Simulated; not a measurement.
ZnNi: several calculations on one system

## 1. Relaxation

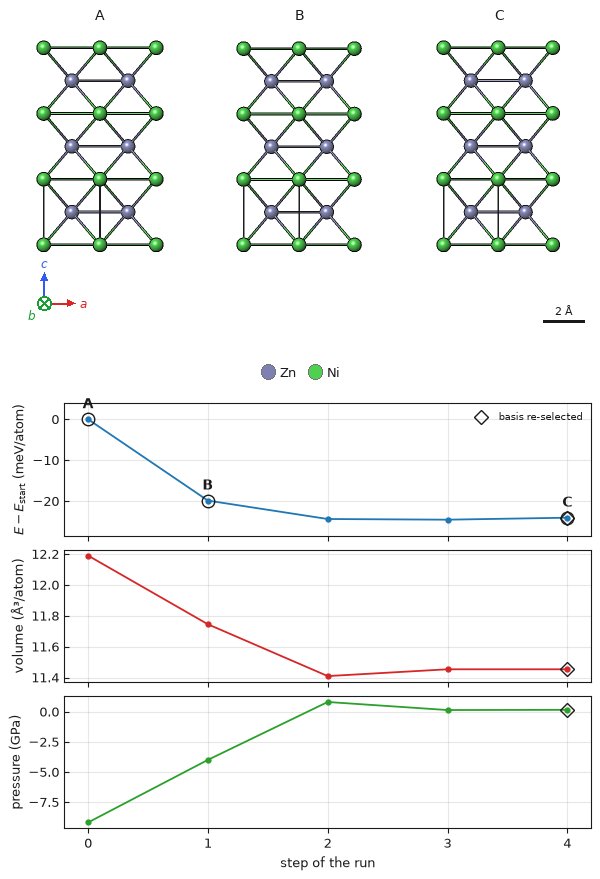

Frames of a relaxation of solid ZnNi (set up in P4/mmm) (coarse preliminary run), marked on the history of the run. The picture is a ball-and-stick view of the cell of the calculation, repeated 2 × 1 × 3 with one cell outlined, seen along the b axis.

All numbers below come from DFT PBEsol, scalar-relativistic, plane waves, PAW.

The input:
```yaml
crystal:
  lattice:
    - [2.7541809127, 0.0, 0.0]
    - [0.0, 2.7541809127, 0.0]
    - [0.0, 0.0, 3.214]
  atoms:
    - { symbol: Zn, position: [0.5, 0.5, 0.5] }
    - { symbol: Ni, position: [0.0, 0.0, 0.0] }
basis:
  ecutwfc: 420
kpoints:
  mp_grid: { grid: [8, 8, 6] }
hamiltonian:
  xc: pbesol
scf:
  occupations: { method: gaussian, width: 0.1 }
output:
  forces: true
  stress: true
  eigenvalues: true
relax:
  adjacent_minimum: "off"
  f_tol: 0.05
  max_steps: 80
  cell: { stress_tol: 0.5 }
```

Launched with:
```bash
dft run input.yaml --threads 1 --pin off --max-ram 2560MiB --backend cpu --events-out ev --progress --plain --runs-dir out
```

Question: Describe the path.

Answer: Over 3 accepted moves (4 points after the start) the energy falls by 24.0 meV per atom. All forces vanish by symmetry, so only the cell relaxes. The pressure goes from −9.18 to 0.16 GPa. At 1 point the geometry stayed and the basis and grid were re-selected for the new cell (energy shift of 0.5 meV per atom at most each time). No atom moves by more than 0.005 Å relative to the cell. Cell: a = b 2.754 → 2.669 Å (−3.1 %), c 3.214 → 3.216 Å (+0.1 %). Volume −6.0 %. Some distances before and after: Zn1–Zn1 2.754 → 2.669 Å, Ni2–Ni2 2.754 → 2.669 Å, Zn1–Ni2 2.525 → 2.479 Å. The space group stays P4/mmm (No. 123). From step 0 to 1: volume −3.6 %, energy −19.9 meV per atom. From step 1 to 4: volume −2.5 %, energy −4.2 meV per atom.

Limits of the set-up: an element that often carries a moment was run without spin polarisation.

## 2. Relaxation

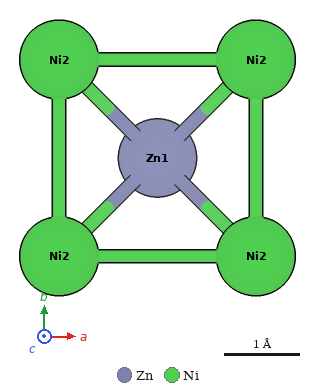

This is the input geometry for a relaxation of crystalline ZnNi (set up in P4/mmm). A ball-and-stick model of the cell of the calculation, seen along the c axis.

Case: uniaxial strain along c of +3.0 %; a, b and atoms relaxed.

Method: DFT PBEsol, scalar-relativistic, plane waves, PAW.

Input
```yaml
crystal:
  lattice:
    - [2.6484987835, 0.0, 0.0]
    - [0.0, 2.6484987835, 0.0]
    - [0.0, 0.0, 3.3173993497]
  atoms:
    - { symbol: Zn, position: [0.5, 0.5, 0.5] }
    - { symbol: Ni, position: [0.0, 0.0, 0.0] }
basis:
  ecutwfc: 420
kpoints:
  mp_grid: { grid: [20, 20, 16] }
hamiltonian:
  xc: pbesol
scf:
  occupations: { method: gaussian, width: 0.1 }
output:
  forces: true
  stress: true
  eigenvalues: true
  write_density: true
  write_potential: true
  elf: true
  volumetric_format: npy
relax:
  adjacent_minimum: "off"
  f_tol: 0.008
  max_steps: 40
  cell: { stress_tol: 0.015, fix: [c, angles] }
```

Run as
```bash
dft run input.yaml --threads 1 --pin off --max-ram 2560MiB --backend cpu --events-out ev --progress --plain --runs-dir out
```

Where does the relaxation end?

No atom moves by more than 0.005 Å relative to the cell. Cell: a = b 2.648 → 2.635 Å (−0.5 %), c unchanged at 3.317 Å. Volume −1.0 %. Some distances before and after: Zn1–Zn1 2.648 → 2.635 Å, Ni2–Ni2 2.648 → 2.635 Å, Zn1–Ni2 2.502 → 2.495 Å. The space group stays P4/mmm (No. 123). The energy falls by 0.7 meV per atom in 3 accepted moves (4 points after the start). All forces vanish by symmetry, so only the cell relaxes. The pressure goes from −2.37 to −0.68 GPa. The SCF was repeated once at an unchanged geometry on a basis and grid sized afresh for the cell, which shifted the energy by 0.1 meV per atom at most.

Limits of the set-up: an element that often carries a moment was run without spin polarisation.

## 3. A change

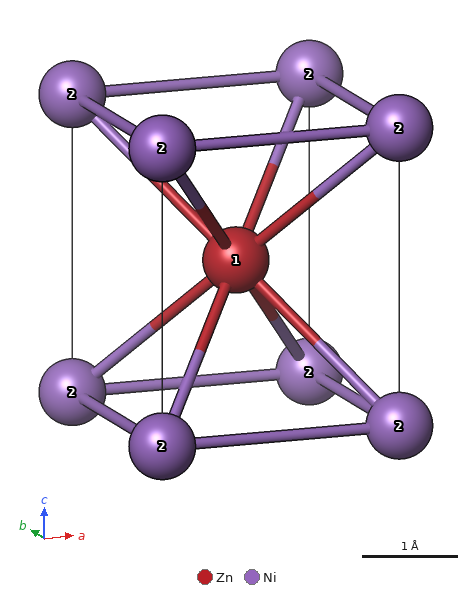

This is a crystal of ZnNi (set up in P4/mmm). Style: ball-and-stick. Shown: the cell of the calculation, slightly off an axis.

Level of theory: DFT PBEsol, scalar-relativistic, plane waves, PAW. Set-up: plane-wave cutoff 420 eV; k-point mesh 20 × 20 × 16; occupations gaussian; smearing width 0.1 eV; no spin polarisation.

The variant: Uniaxial strain along c, −2.0 %, is applied. The a and b axes and the atoms are relaxed.

Predict the response.

Energy change: +1.0 meV per atom. Pressure: 0.0 GPa before, 0.5 GPa after. The principal stresses (compression positive) are 1.4 GPa along c and none across it. The volume changes by −0.3 %, with a = b 2.669 → 2.692 Å (+0.9 %), c 3.221 → 3.156 Å (−2.0 %). No atom moves by more than 0.005 Å relative to the cell. Some distances before and after: Zn–Zn 2.669 → 2.692 Å, Ni–Ni 2.669 → 2.692 Å, Ni–Zn 2.481 → 2.473 Å. The space group stays P4/mmm (No. 123).

Drawn alike, the variant:

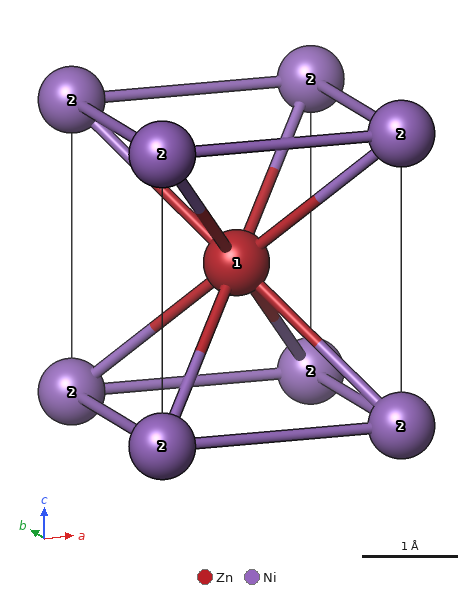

Limits of the set-up: an element that often carries a moment was run without spin polarisation.

## 4. Series

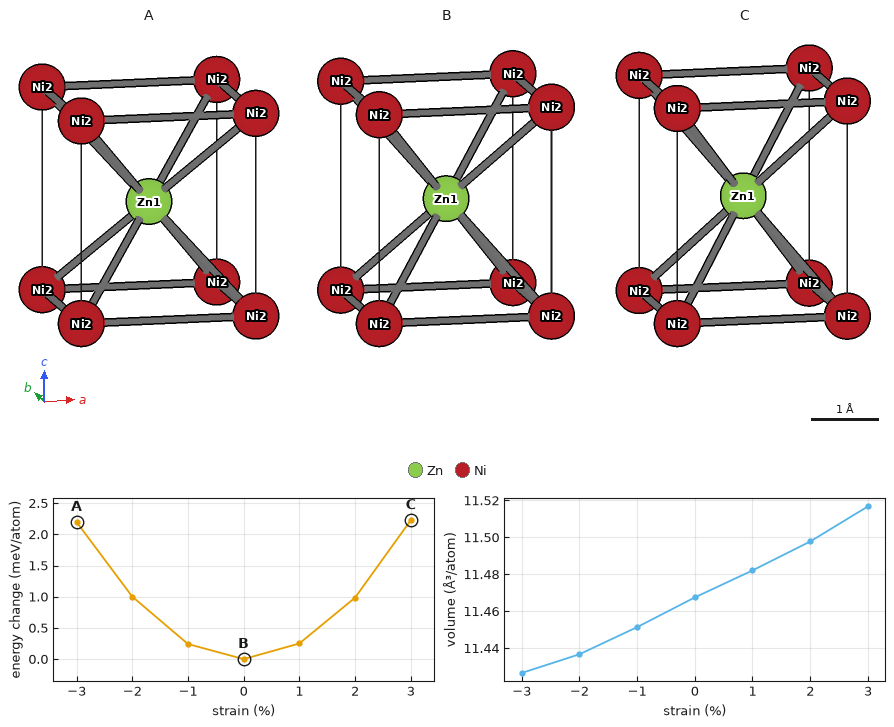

Members of a series of calculations on solid ZnNi (set up in P4/mmm), marked on the first curve. A ball-and-stick model of the cell of the calculation, seen slightly off an axis.

These are results of an electronic-structure code, DFT PBEsol, scalar-relativistic, plane waves, PAW, not measurements. Set-up: plane-wave cutoff 420 eV; k-point mesh 20 × 20 × 16; occupations gaussian; smearing width 0.1 eV; no spin polarisation.

Describe the series.

Uniaxial strain along c; a, b and atoms relaxed. A (strain −3.0 %): energy change 2.2 meV/atom, volume 11.43 Å³ per atom. B (strain 0.0 %): energy change 0.0 meV/atom, volume 11.47 Å³ per atom. C (strain 3.0 %): energy change 2.2 meV/atom, volume 11.52 Å³ per atom. The rest compares A with C. The drawn cell changes as follows: a = b 2.705 → 2.635 Å (−2.6 %), c 3.124 → 3.317 Å (+6.2 %); the volume changes by +0.8 %. Among the bonded contacts that change: Zn–Zn 2.705 → 2.635 Å, Ni–Ni 2.705 → 2.635 Å, Ni–Zn 2.469 → 2.495 Å.

Limits of the set-up: an element that often carries a moment was run without spin polarisation.

Wall-clock times with 2 atoms in the input, where recorded: PBEsol single point, 11 s; PBEsol cell relaxation (7 runs), 8.2 to 96 s each. They ran on one thread of Arm Neoverse V1 or Arm Neoverse V2. The times give a sense of scale, and aren't a controlled comparison. The hosts were shared, so the times are rough. The program was a development build.
